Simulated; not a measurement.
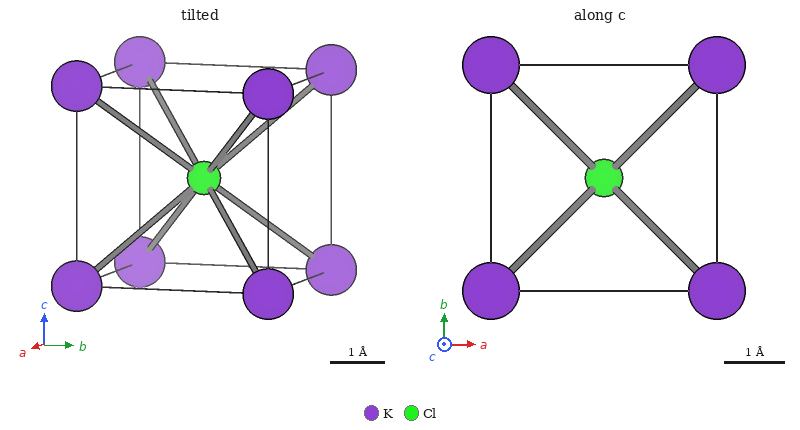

This ball-and-stick model is shown slightly off an axis and along the c axis. Thin lines show the simulation cell, with boundary atoms drawn in all their periodic places.

Input used:
```yaml
crystal:
  lattice:
    - [3.7708086025, 0.0, 0.0]
    - [0.0, 3.7708086025, 0.0]
    - [0.0, 0.0, 3.7708086025]
  atoms:
    - { symbol: K, position: [0.0, 0.0, 0.0] }
    - { symbol: Cl, position: [0.5, 0.5, 0.5] }
kpoints:
  mp_grid: { grid: [4, 4, 4] }
hamiltonian:
  xc: lda
scf:
  occupations: { method: fixed }
gw:
  n_empty_bands: 201
  ecut_chi: 140
  qp_bands: [v2, c2]
  qp_kpoints: band_edges
  screening: { model: contour_deformation }
```
Run as:
```sh
dft run input.yaml --threads 2 --pin off --max-ram 3686MiB --backend cpu --events-out ev --progress --plain --runs-dir out
```

All computed values are from the program, G0W0 on LDA, plane waves, PAW. Settings: wavefunction cutoff 420 eV, a 4×4×4 sampling of the Brillouin zone, no spin polarisation.

Question: Is the electronic structure metallic or gapped?

Answer: An insulator with a GW gap of 7.44 eV on the k-mesh; by the Kohn–Sham levels that the GW step starts from, with a gap of 4.59 eV, indirect; the smallest direct gap is 4.81 eV.

It goes back to a structure as deposited in the Crystallography Open Database. Earlier steps of the study may have refined or changed the cell and positions. It was run through an electronic-structure code as a DFT input.

Timing: the run behind this (2 atoms in its input) needed 20 s of wall time on 2 threads of Arm Neoverse V1, with a peak memory of 0.4 GiB. The host was shared with other jobs. The program was a development build.
